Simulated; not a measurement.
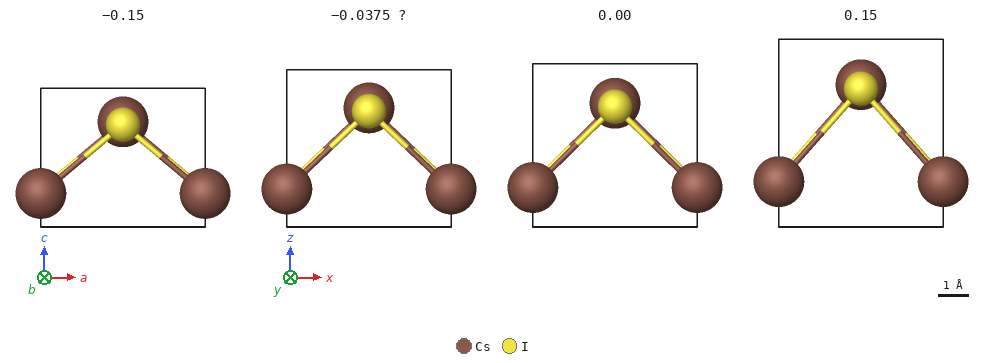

Solid CsI (Pmmn): the cell is strained along z alone, with the atoms kept at their fractional coordinates. x, y and z are the Cartesian axes of the input. Style: ball-and-stick. Shown: the cell of the calculation, along the b axis.

Method: DFT PBE, scalar-relativistic, plane waves, PAW. Settings: plane-wave cutoff 420 eV; k-point mesh 4 × 4 × 4; occupations gaussian; smearing width 0.05 eV; no spin polarisation. Energies (free energies at the smearing named) are counted from the cell as listed in its source, which wasn't relaxed.

```
 strain  ΔE (meV/atom)
−0.1500           93.2
−0.1125           51.5
−0.0750           23.6
−0.0375              ?
 0.0000            0.0
 0.0375            0.6
 0.0750            7.3
 0.1125           18.9
 0.1312           26.2
 0.1500           34.3
```

**Estimate the missing energy from the other rows, and compare with the calculation.**

A straight line between the two neighbours gives 11.8 meV/atom. A cubic through the four nearest rows (−0.1125, −0.0750, 0.0000, 0.0375) gives, with Lagrange weights, (−0.1667)(51.5) + (0.6667)(23.6) + (0.6667)(0.0) + (−0.1667)(0.6) = 7.0 meV/atom. The calculation gives 7.1 meV/atom, so the cubic is 0.1 meV/atom too low and the straight line 4.7 meV/atom too high, as the curve bends upwards here.

The whole profile:

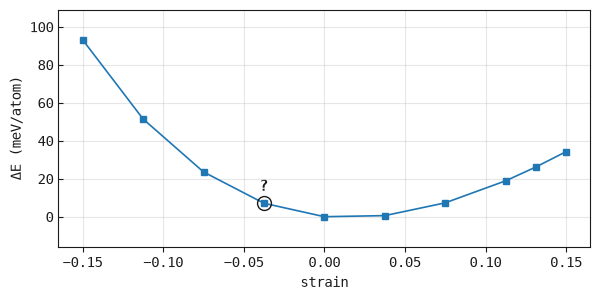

Run times: 10 of the runs behind this (PBE single point; inputs of 4 atoms) took 3 to 4.1 s of wall time each (median 3.8 s), on one thread (processor not recorded). The program was a development build.
